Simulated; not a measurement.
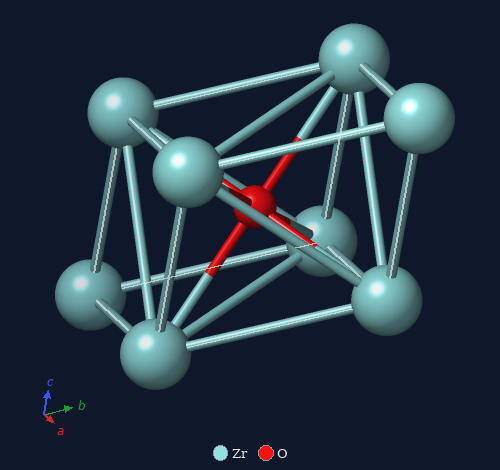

A ball-and-stick rendering, viewed slightly off an axis. The wireframe shows the simulation cell.

Full input:
```yaml
crystal:
  lattice:
    - [0.0, 2.1945, 2.1945]
    - [2.1945, 0.0, 2.1945]
    - [2.1945, 2.1945, 0.0]
  atoms:
    - { symbol: Zr, position: [0.0, 0.0, 0.0] }
    - { symbol: O, position: [0.5, 0.5, 0.5] }
basis:
  ecutwfc: 420
kpoints:
  mp_grid: { grid: [18, 18, 18] }
hamiltonian:
  xc: pbe
scf:
  occupations: { method: gaussian, width: 0.15 }
output:
  forces: true
  stress: true
  eigenvalues: true
```
Run as:
```sh
dft run input.yaml --threads 1 --pin off --max-ram 1228MiB --backend cpu --events-out ev --progress --plain --runs-dir out
```

Computed with DFT PBE, scalar-relativistic, plane waves, PAW. Settings: a 420 eV plane-wave basis, k-point mesh 18×18×18, Gaussian smearing of 0.15 eV, no spin polarisation.

Does it come out as a metal, or with a gap?

A metal: bands cross the Fermi level.

What is the computed pressure?

The computed pressure is 38.1 GPa (compressed: it would expand).

The structure was taken from a structure as deposited in the Crystallography Open Database. The cell was then strained or its atoms displaced on purpose. It was run through an electronic-structure code as a DFT input.

At this level of theory the cell isn't at rest (compressed, at 38 GPa), so its distances can differ from those at equilibrium, the more so the softer the solid.

Run time: the PBE single point behind this (2 atoms in its input) took 4 s of wall time on one thread (processor not recorded). The program was a development build.
